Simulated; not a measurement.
# Energy of LiNbO₃ along a shift of atoms along one path

System: LiNbO₃ (P-1, 10 atoms in the cell).
Method: DFT PBE, scalar-relativistic, plane waves, PAW, PAW set soft_1, no spin polarisation.

The 6 runs differ only in the geometry, by a shift of atoms along one path in a fixed cell. The shift s is measured from run 4: O5 moves along the Cartesian direction (−0.80, 0.00, 0.61), and Li1, Li2, O6, O7, O8, O9 and O10 with it in fixed proportion. The structure derives from a Materials Project entry.

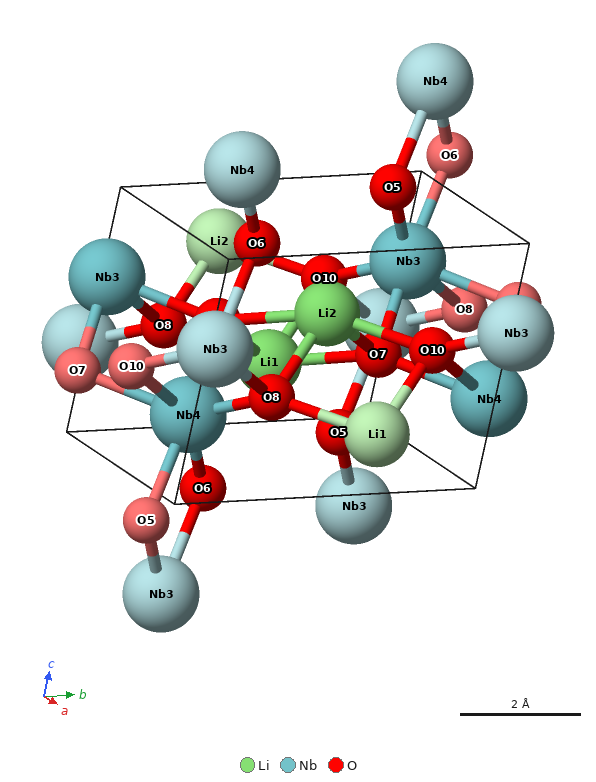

Figure 1. The structure of run 4 (ball-and-stick view of the cell of the calculation, set on other vectors, seen slightly off an axis; neighbours outside the cell are drawn fainter; atoms are numbered from 1 in the order of the input).

**Input of run 4**
```yaml
crystal:
  lattice:
    - [2.5444835965, -4.8848265039, 0.097578051]
    - [2.5444835965, 4.8848265039, 0.097578051]
    - [-1.0176620964, 0.0, 5.0596985177]
  atoms:
    - { symbol: Li, position: [0.3473900402, 0.6915726297, 0.4998405004] }
    - { symbol: Li, position: [0.6526099598, 0.3084273703, 0.5001594996] }
    - { symbol: Nb, position: [0.1341680763, 0.8233836709, -0.0528692501] }
    - { symbol: Nb, position: [0.8658319237, 0.1766163291, 0.0528692501] }
    - { symbol: O, position: [0.7844650457, 0.7913156865, 0.8294241907] }
    - { symbol: O, position: [0.2155349543, 0.2086843135, 0.1705758093] }
    - { symbol: O, position: [0.0125213896, 0.4440098877, 0.7596746776] }
    - { symbol: O, position: [0.5467395084, 0.9753838802, 0.2371978054] }
    - { symbol: O, position: [0.9874786104, 0.5559901123, 0.2403253224] }
    - { symbol: O, position: [0.4532604916, 0.0246161198, 0.7628021946] }
basis:
  ecutwfc: 520.0
kpoints:
  mp_grid: { grid: [6, 6, 6] }
hamiltonian:
  xc: pbe
  pseudopotentials: { kind: paw, paw: { folder: soft_1 } }
scf:
  occupations: { method: gaussian, width: 0.05 }
output:
  forces: true
  stress: true
  eigenvalues: true
```

Command:
```bash
dft run input.yaml --threads 4 --pin off --max-ram 8192MiB --backend cpu --events-out ev --progress --plain --runs-dir out
```

Lattice vectors (Å) and fractional positions of run 4:
```
   2.544484   -4.884827    0.097578
   2.544484    4.884827    0.097578
  -1.017662    0.000000    5.059699
Li  0.347390  0.691573  0.499841
Li  0.652610  0.308427  0.500159
Nb  0.134168  0.823384 -0.052869
Nb  0.865832  0.176616  0.052869
O   0.784465  0.791316  0.829424
O   0.215535  0.208684  0.170576
O   0.012521  0.444010  0.759675
O   0.546740  0.975384  0.237198
O   0.987479  0.555990  0.240325
O   0.453260  0.024616  0.762802
```

Run 5 differs from it as follows:
```diff
-    - { symbol: Li, position: [0.3473900402, 0.6915726297, 0.4998405004] }
-    - { symbol: Li, position: [0.6526099598, 0.3084273703, 0.5001594996] }
-    - { symbol: Nb, position: [0.1341680763, 0.8233836709, -0.0528692501] }
-    - { symbol: Nb, position: [0.8658319237, 0.1766163291, 0.0528692501] }
-    - { symbol: O, position: [0.7844650457, 0.7913156865, 0.8294241907] }
-    - { symbol: O, position: [0.2155349543, 0.2086843135, 0.1705758093] }
-    - { symbol: O, position: [0.0125213896, 0.4440098877, 0.7596746776] }
-    - { symbol: O, position: [0.5467395084, 0.9753838802, 0.2371978054] }
-    - { symbol: O, position: [0.9874786104, 0.5559901123, 0.2403253224] }
-    - { symbol: O, position: [0.4532604916, 0.0246161198, 0.7628021946] }
+    - { symbol: Li, position: [0.3504035217, 0.6885591482, 0.4998405004] }
+    - { symbol: Li, position: [0.6495964783, 0.3114408518, 0.5001594996] }
+    - { symbol: Nb, position: [0.1344400805, 0.8231116666, -0.0528692501] }
+    - { symbol: Nb, position: [0.8655599195, 0.1768883334, 0.0528692501] }
+    - { symbol: O, position: [0.7588851135, 0.7657357544, 0.8536973298] }
+    - { symbol: O, position: [0.2411148865, 0.2342642456, 0.1463026702] }
+    - { symbol: O, position: [-0.0031812605, 0.4365972743, 0.7548892419] }
+    - { symbol: O, position: [0.5541521217, 0.9910865303, 0.241983241] }
+    - { symbol: O, position: [1.0031812605, 0.5634027257, 0.2451107581] }
+    - { symbol: O, position: [0.4458478783, 0.0089134697, 0.758016759] }
```

**Results, with one run withheld**

| run | shift s of O5 (Å) | free energy per atom, from the lowest run given (meV) | pressure (GPa) | gap on the mesh (eV) | force along the path (eV/Å) |
| --- | --- | --- | --- | --- | --- |
| 1 | −0.7787 | 95.10 | −3.58 | 3.16 | 4.850 |
| 2 | −0.5840 | 26.86 | −0.62 | 3.58 | 2.304 |
| 3 | −0.3894 | 0.00 | 1.66 | 3.78 | 0.581 |
| 4 | 0.0000 | 21.82 | 2.52 | 3.75 | −1.649 |
| 5 | 0.1946 | ? | ? | ? | ? |
| 6 | 0.3893 | 147.05 | −0.64 | 3.14 | −5.178 |

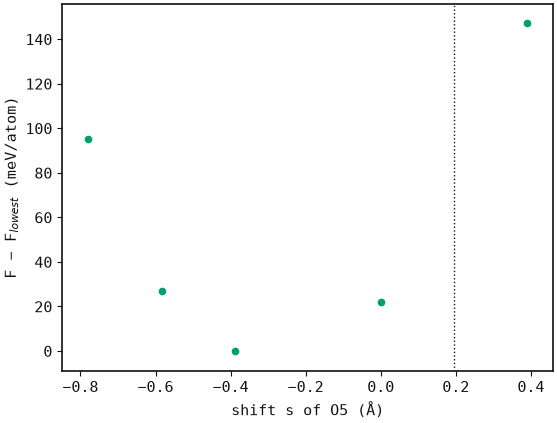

Figure 2. Free energy per atom of the runs given; the dotted line marks run 5.

Estimate the energy of run 5 from the others.

A cubic polynomial in the coordinate, fitted to the 5 runs given, misses them by at most 2.51 meV per atom. With x = s + 0.2726, it reads F = −6.6287 + 8.5614 x + 379.15 x² − 62.958 x³ (meV per atom). At run 5 it gives 73.71 meV per atom, and the run itself gives 67.29. The slope of the fit gives a force −dF/ds of −3.216 eV/Å along the path (summed over the atoms that move), and the printed forces give −3.116 eV/Å. The fit has its minimum at s = −0.2839 Å. So low a polynomial doesn't follow these energies more closely. The gap on the mesh lies between 3.14 eV (run 6) and 3.78 eV (run 3); run 5 has 3.46 eV. These are gaps of this functional on this mesh, which can miss the band edges; they aren't the measured gap.

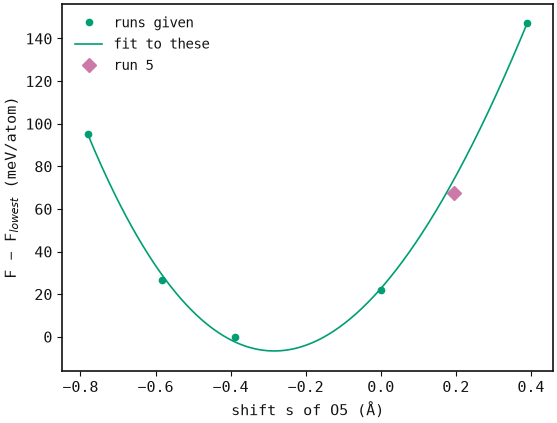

Figure 3. The fit and the withheld run.

**Output, shortened to warnings, some set-up lines, iterations and results (run 5)**
```
Basis set: ecut = 520 eV, 3429 PW (Γ), exchange–correlation on 90×90×80 points (8 copies of the dense FFT grid, shifted against one another)
Symmetry: 2 space group operations
k-points: 112 of 216
Initial density: superposition of atomic densities (chi_scale 0.1, normalization cell, long waves kept (reshape's long-wave potential 0.03 eV rms))
[...]
SCF iter   1: F=—  HF=-12930.175183 eV  |F-HF|=—  |Δ(HF+E_count)|=         —  Δρ=8.46e-2  dr2=1.01e1  ethr=3.10e-3  ⟨swp⟩=6.2  Hψ=19227  notcnv=0
SCF iter   2: F=—  HF=-12928.492612 eV  |F-HF|=—  |Δ(HF+E_count)|=    1.68e0  Δρ=4.53e-2  dr2=1.63e0  ethr=3.10e-3  ⟨swp⟩=3.0  Hψ=9735  notcnv=0  defer=429
SCF iter   3: F=—  HF=-12928.304472 eV  |F-HF|=—  |Δ(HF+E_count)|=   1.88e-1  Δρ=2.10e-2  dr2=5.72e-1  ethr=2.40e-3  ⟨swp⟩=2.0  Hψ=7199  notcnv=0  defer=317
SCF iter   4: F=—  HF=-12928.280925 eV  |F-HF|=—  |Δ(HF+E_count)|=   2.35e-2  Δρ=1.16e-2  dr2=1.93e-1  ethr=8.40e-4  ⟨swp⟩=2.7  Hψ=6948  notcnv=0  defer=317
SCF iter   5: F=—  HF=-12928.264506 eV  |F-HF|=—  |Δ(HF+E_count)|=   1.64e-2  Δρ=2.82e-3  dr2=1.99e-2  ethr=2.83e-4  ⟨swp⟩=2.1  Hψ=6670  notcnv=0  defer=319
SCF iter   6: F=—  HF=-12928.270249 eV  |F-HF|=—  |Δ(HF+E_count)|=   5.74e-3  Δρ=8.87e-4  dr2=2.39e-3  ethr=2.92e-5  ⟨swp⟩=2.0  Hψ=7710  notcnv=0  defer=323
SCF iter   7: F=—  HF=-12928.272741 eV  |F-HF|=—  |Δ(HF+E_count)|=   2.49e-3  Δρ=4.55e-4  dr2=3.00e-4  ethr=3.51e-6  ⟨swp⟩=2.0  Hψ=6556  notcnv=0  defer=211
SCF iter   8: F=—  HF=-12928.273017 eV  |F-HF|=—  |Δ(HF+E_count)|=   2.77e-4  Δρ=3.51e-4  dr2=1.44e-4  ethr=4.41e-7  ⟨swp⟩=2.0  Hψ=7179  notcnv=0  defer=211
SCF iter   9: F=—  HF=-12928.273071 eV  |F-HF|=—  |Δ(HF+E_count)|=   5.36e-5  Δρ=6.24e-5  dr2=7.17e-6  ethr=2.12e-7  ⟨swp⟩=2.0  Hψ=6493  notcnv=0  defer=211
SCF iter  10: F=—  HF=-12928.273040 eV  |F-HF|=—  |Δ(HF+E_count)|=   3.06e-5  Δρ=1.29e-5  dr2=3.12e-7  ethr=1.05e-8  ⟨swp⟩=2.0  Hψ=6975  notcnv=0  defer=211
SCF iter  11: F=-12928.273041 eV  HF=-12928.273041 eV  |F-HF|=7.94e-9  |Δ(HF+E_count)|=   7.36e-7  Δρ=6.60e-6  dr2=5.46e-8  ethr=1.47e-10  ⟨swp⟩=11.2  Hψ=20114  notcnv=0
SCF 1 converged in 11 iterations: F = -12928.273041 eV  dr2 = 5.46e-8
SCF converged after 11 iterations
Free energy (F): -12928.273041 eV
Harris-Foulkes:  -12928.273041 eV  (|F-HF|=7.94e-9)
Internal energy: -12928.273041 eV  (E = F + TS)
E sigma→0 (E₀):  -12928.273041 eV
Fermi energy:    6.867923 eV
--- Per-component energies (eV) ---
  E_band       = -671.121242
  E_kinetic    = 1790.242005
  E_local      = -5528.569734  (includes V_loc(G=0)·N_el)
  E_nonlocal   = 454.766460
  E_hartree    = 2056.077302
  E_xc         = -780.798186
  E_vxc        = -974.438674  (∫ρ·V_xc dr)
  E_paw        = -7184.674821  (= ΣΔE_a)
  E_vpaw       = -525.281320  (= ΣTr[D̂ρ^β])
  E_aug_tail   = 0.001504  (compensation charges beyond the density's cutoff)
  E_ewald      = -3735.317570
  E_smearing   = -0.000000  (= −TS)
  E_closure    = 0.000000  (closes the sum)
  Σ components = -12928.273041   (vs F -12928.273041, Δ=0.00e0)
--- Forces (eV/Å), atoms counted from 1 ---
  atom   1  Li     0.06630561    -0.13381358    -0.07913277
  atom   2  Li    -0.06630561     0.13381358     0.07913277
  atom   3  Nb    -0.98295368     0.53023931     2.36219748
  atom   4  Nb     0.98295368    -0.53023931    -2.36219748
  atom   5  O      1.33076472    -0.18747154    -0.29693943
  atom   6  O     -1.33076472     0.18747154     0.29693943
  atom   7  O     -0.00100775    -0.30380292     0.27295475
  atom   8  O     -0.99436245    -0.14567670     0.54472633
  atom   9  O      0.00100775     0.30380292    -0.27295475
  atom  10  O      0.99436245     0.14567670    -0.54472633
  max |Σ_I F_I| component: 1.11e-16 eV/Å
--- Stress (GPa, compression-positive) ---
        2.153876       0.411795      -3.849127
        0.411803       0.529106       2.546225
       -3.849126       2.546224       0.942541
  P = ⅓ Tr σ = 1.2085 GPa (12.085 kbar)
```

Time and hardware: 6 timed runs behind this (PBE single point; inputs of 10 atoms) needed 26 to 29 s of wall time each (median 26 s), on 4 threads of Arm Neoverse N1. The hosts were shared with other jobs. The program was a development build.
